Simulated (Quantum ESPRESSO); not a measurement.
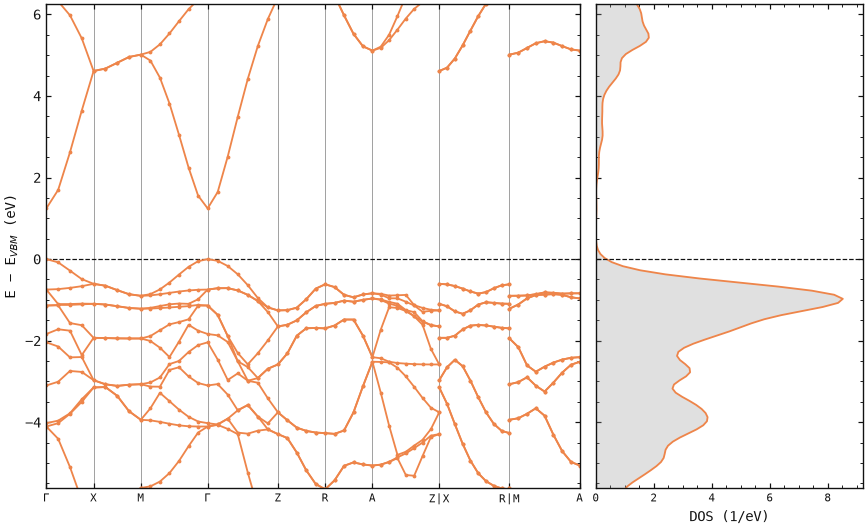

Band structure and density of states. Energies are counted from the top of the valence band. The DOS curve is built from the levels of the k mesh with Gaussians 0.55 eV wide, which also blur the band edges; ripples of that width can come from the mesh.

Which Bravais lattice do the labels of the path belong to?

Answer. A primitive tetragonal lattice: the path Γ–X–M–Γ–Z–R–A–Z|X–R|M–A runs through the special points of its Brillouin zone.

System: rutile-type SnO₂, space group P4_2/mnm, 6 atoms in the cell.

```cif
data_structure
_symmetry_space_group_name_H-M 'P 1'
_symmetry_Int_Tables_number 1
_cell_length_a 4.7380
_cell_length_b 4.7380
_cell_length_c 3.1865
_cell_angle_alpha 90.000
_cell_angle_beta 90.000
_cell_angle_gamma 90.000
_cell_volume 71.53
loop_
_atom_site_label
_atom_site_type_symbol
_atom_site_fract_x
_atom_site_fract_y
_atom_site_fract_z
_atom_site_occupancy
Sn1 Sn 0.50000 0.50000 0.50000 1
Sn2 Sn 0.00000 0.00000 0.00000 1
O1 O 0.80710 0.19290 0.50000 1
O2 O 0.69290 0.69290 0.00000 1
O3 O 0.19290 0.80710 0.50000 1
O4 O 0.30710 0.30710 0.00000 1
```

Quantum ESPRESSO 7.5; r2SCAN, SG15 PBE 1.2, no spin polarisation, no spin-orbit coupling, 5×5×7 k mesh, 1197 eV cutoff, Fermi-Dirac smearing of 0.05 eV.

Is there a gap? Give its size, its kind and where the band edges lie.

Answer. The material is gapped. The gap along this path is 1.24 eV and direct: both edges lie at Γ.

What are the direct gaps at Γ, A and M?

Answer. The direct gaps are 1.24 eV at Γ, 5.95 eV at A and 5.91 eV at M.

Where is the tallest peak of the filled states in the window?

Answer. Within the window shown, the tallest peak of the filled states lies 1.0 eV under the valence-band top, at about 8.5 states per eV and cell.

The potentials were made for another functional. LDA, GGA and most meta-GGA functionals understate gaps. The cell is at 3 GPa in this functional.

The r2SCAN band structure behind this (6 atoms in its input) needed 9.3 min of wall time on 4 MPI ranks of Arm Neoverse V1. The host was shared, so the time is rough.
